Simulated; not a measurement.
Read the following structure.

```
CELL_PARAMETERS angstrom
2.94853 0.00000 0.00000
0.00430 5.93396 0.00000
0.00000 0.00000 26.51782
ATOMIC_POSITIONS crystal
O 0.01491 0.55616 0.29549
O 0.99894 0.94735 0.34044
Cu 0.49843 0.13491 0.35563
Cu 0.99965 0.64142 0.35747
O 0.99785 0.33021 0.37863
O 0.99266 0.69308 0.42935
Cu 0.49287 0.88462 0.45184
Cu 0.99397 0.38151 0.45164
O 0.99286 0.07271 0.47562
O 0.99349 0.44763 0.52438
Cu 0.49347 0.63572 0.54816
Cu 0.99237 0.13882 0.54836
O 0.99368 0.82726 0.57065
O 0.98847 0.19013 0.62137
Cu 0.48789 0.38543 0.64437
Cu 0.98668 0.87892 0.64253
O 0.98738 0.57299 0.65956
O 0.97138 0.96417 0.70451
```

### Describe what this structure looks like.

Its composition is Cu4O5. The cell comprises 2 formula units: 8 Cu, 10 O. Around each Cu lie four O in a distorted square planar arrangement at 1.72 to 1.97 Å. Numbers of contacts at bonding distance: O 1 to 4 (mean 3.2). The contacts within bonding distance build Cu4O5 layers parallel to (001).

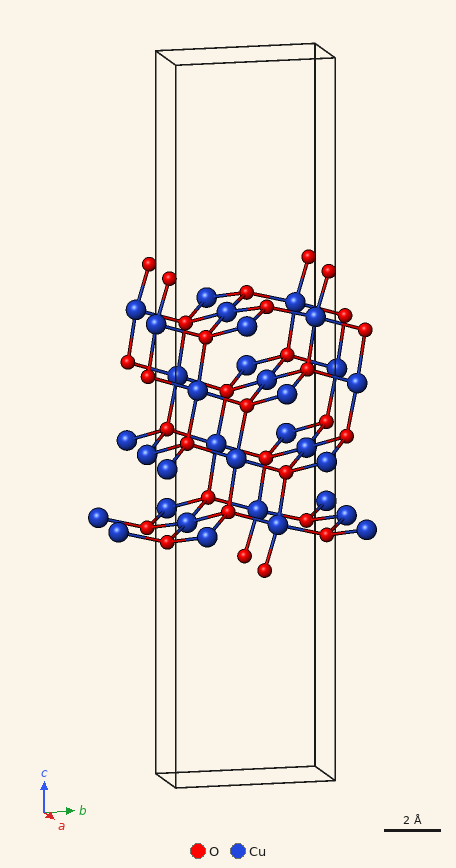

Shown here is a ball-and-stick view of the crystal, taken slightly off an axis. The parallelepiped is the simulation cell. The bonded neighbours beyond the faces are included.

The structure comes from a structure based on an entry of the Materials Project, from which, or from its relaxed cell, a slab was cut. The atoms were relaxed in a fixed cell with the program, DFT PBE, scalar-relativistic, plane waves, PAW.

The PBE relaxation behind this (18 atoms in its input) took 35 min on 2 threads of AMD EPYC (Zen 3), with a peak memory of 1.9 GiB. Command: `dft run input.yaml --threads 2 --pin off --max-ram 5120MiB --backend cpu --events-out ev --progress --plain --runs-dir out`. The host was shared with other jobs. The program was a development build.
